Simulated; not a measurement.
**Mending a single-point calculation on GaP**

System: GaP (C222₁, 4 atoms in the cell).
Method of run A: DFT, LDA, plane waves, PAW.

The structure derives from an entry of the Crystallography Open Database. Text and figures count atoms from 1; the logs count them from 0 in places.

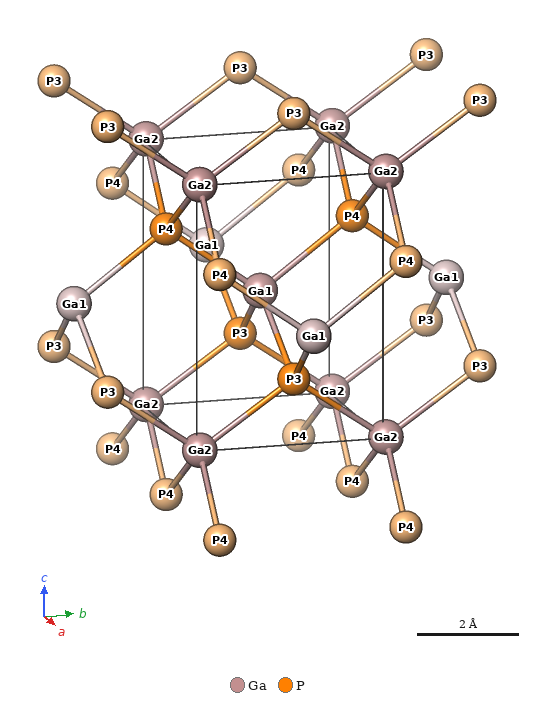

Figure 1. The input geometry (ball-and-stick view of the cell of the calculation, seen slightly off an axis; neighbours outside the cell are drawn fainter; atoms are numbered from 1 in the order of the input). An atom can appear more than once, as a periodic image. Near neighbours in the periodic cell (some may lie outside the picture): Ga has 4 P at 2.35 to 2.38 Å; P has 4 Ga at 2.35 to 2.38 Å.

**The input, run A**
```yaml
crystal:
  lattice:
    - [0.0, -2.72525, -2.72525]
    - [0.0, 2.72525, -2.72525]
    - [5.4505, 0.0, 0.0]
  atoms:
    - { symbol: Ga, position: [0.5220163288, 0.4779836712, 0.5] }
    - { symbol: Ga, position: [-0.0220163288, 0.0220163288, 0.0] }
    - { symbol: P, position: [0.0161965221, 0.5161965221, 0.25] }
    - { symbol: P, position: [0.4838034779, -0.0161965221, 0.75] }
basis:
  ecutwfc: 420
kpoints:
  mp_grid: { grid: [8, 8, 6] }
hamiltonian:
  xc: lda
scf:
  occupations: { method: gaussian, width: 0.05 }
  max_iter: 80
output:
  forces: true
  eigenvalues: true
  stress: true
magnetization:
  spin_polarized: 2.5
```

Launched with:
```bash
dft run input.yaml --threads 2 --pin off --max-ram 5120MiB --backend cpu --events-out ev --progress --plain --runs-dir out
```

Hardware: 2 threads of Intel Xeon (Granite Rapids), 192 GiB of memory available, shared host.

**Output (run A)**
```
Error: YAML parse error: error: line 25 column 19: invalid boolean (strict mode expects true/false)
  --> <input>:25:19
   |
23 |   stress: true
24 | magnetization:
25 |   spin_polarized: 2.5
   |                   ^ invalid boolean (strict mode expects true/false)
```

> Diagnose this run and give a change of the input that cures it.

A setting was made wrong on purpose: a value of the wrong type (`magnetization.spin_polarized`). The program refused the input: “YAML parse error: error: line 25 column 19: invalid boolean (strict mode expects true/false) --> <input>:25:19 | 23 | stress: true 24 | magnetization: 25 | spin_polarized: 2.5 | ^ invalid boolean (strict mode expects true/false)”

A run of the same system that converges differs from this input as follows (lines with − go, lines with + come):
```diff
-  max_iter: 80
-magnetization:
-  spin_polarized: 2.5
```

**Output, shortened to warnings, some set-up lines, iterations and results (run B)**
```
Basis set: ecut = 420 eV, 1539 PW (Γ)
Symmetry: 4 space group operations
k-points: 84 of 384 (time reversal used)
Initial density: superposition of atomic densities (neutral atoms: chi_scale 0, normalization atom), corrected by the library's trained network
[...]
SCF iter   1: F=—  HF=-8867.475862 eV  |F-HF|=—  |Δ(HF+E_count)|=         —  Δρ=6.58e-3  dr2=3.46e-2  ethr=1.77e-3  ⟨swp⟩=6.4  Hψ=9423  notcnv=0
SCF iter   2: F=—  HF=-8867.463796 eV  |F-HF|=—  |Δ(HF+E_count)|=   1.21e-2  Δρ=3.45e-3  dr2=7.03e-3  ethr=9.61e-5  ⟨swp⟩=2.0  Hψ=3030  notcnv=0
SCF iter   3: F=—  HF=-8867.462294 eV  |F-HF|=—  |Δ(HF+E_count)|=   1.50e-3  Δρ=8.47e-4  dr2=5.00e-4  ethr=1.95e-5  ⟨swp⟩=2.2  Hψ=3296  notcnv=0
SCF iter   4: F=—  HF=-8867.461968 eV  |F-HF|=—  |Δ(HF+E_count)|=   3.26e-4  Δρ=3.16e-4  dr2=8.36e-5  ethr=1.39e-6  ⟨swp⟩=2.0  Hψ=3364  notcnv=0
SCF iter   5: F=—  HF=-8867.461966 eV  |F-HF|=—  |Δ(HF+E_count)|=   1.97e-6  Δρ=8.88e-5  dr2=9.26e-6  ethr=2.32e-7  ⟨swp⟩=2.3  Hψ=3271  notcnv=0
SCF iter   6: F=—  HF=-8867.461968 eV  |F-HF|=—  |Δ(HF+E_count)|=   1.67e-6  Δρ=1.89e-5  dr2=3.20e-7  ethr=2.57e-8  ⟨swp⟩=2.1  Hψ=3372  notcnv=0
SCF iter   7: F=-8867.461968 eV  HF=-8867.461968 eV  |F-HF|=6.28e-9  |Δ(HF+E_count)|=   8.83e-8  Δρ=3.20e-6  dr2=6.21e-9  ethr=2.78e-10  ⟨swp⟩=6.5  Hψ=8935  notcnv=0
SCF 1 converged in 7 iterations: F = -8867.461968 eV  dr2 = 6.21e-9
SCF converged after 7 iterations
Free energy (F): -8867.461968 eV
Harris-Foulkes:  -8867.461968 eV  (|F-HF|=6.28e-9)
Internal energy: -8867.461968 eV  (E = F + TS)
E sigma→0 (E₀):  -8867.461968 eV
Fermi energy:    7.570770 eV
--- Per-component energies (eV) ---
  E_band       = -128.691258
  E_kinetic    = 373.018875
  E_local      = -4409.458653  (includes V_loc(G=0)·N_el)
  E_nonlocal   = 923.942288
  E_hartree    = 2033.753116
  E_xc         = -260.083250
  E_vxc        = -239.117078  (∫ρ·V_xc dr)
  E_paw        = -4905.887180  (= ΣΔE_a)
  E_vpaw       = -844.586851  (= ΣTr[D̂ρ^β])
  E_aug_tail   = -0.000241  (compensation charges beyond the density's cutoff)
  E_ewald      = -2626.438587
  E_core_change = 3.691663  (= ΣΔE_core)
  E_smearing   = -0.000000  (= −TS)
  E_closure    = 0.000000  (closes the sum)
  Σ components = -8867.461968   (vs F -8867.461968, Δ=0.00e0)
--- Forces (eV/Å), atoms counted from 1 ---
  atom   1  Ga     0.00000000     0.33000619    -0.00000000
  atom   2  Ga     0.00000000    -0.33000619    -0.00000000
  atom   3  P      0.00000000     0.00000000     0.11589741
  atom   4  P      0.00000000     0.00000000    -0.11589741
  max |Σ_I F_I| component: 5.55e-17 eV/Å
--- Stress (GPa, compression-positive) ---
       -2.928456       0.000000       0.000000
        0.000000      -2.994519       0.000000
        0.000000       0.000000      -2.949542
  P = ⅓ Tr σ = -2.9575 GPa (-29.575 kbar)
```

**The two runs side by side**

```tsv
quantity	run A	run B
outcome	refused	converged
free energy per atom (eV)	–	−2216.8655
gap on the mesh (eV)	–	1.43
pressure (GPa)	–	−2.96
volume per atom (Å³)	–	20.24
largest force (eV/Å)	–	0.330
SCF iterations	–	7
irreducible k-points	–	84
plane waves at Γ	–	1539
```
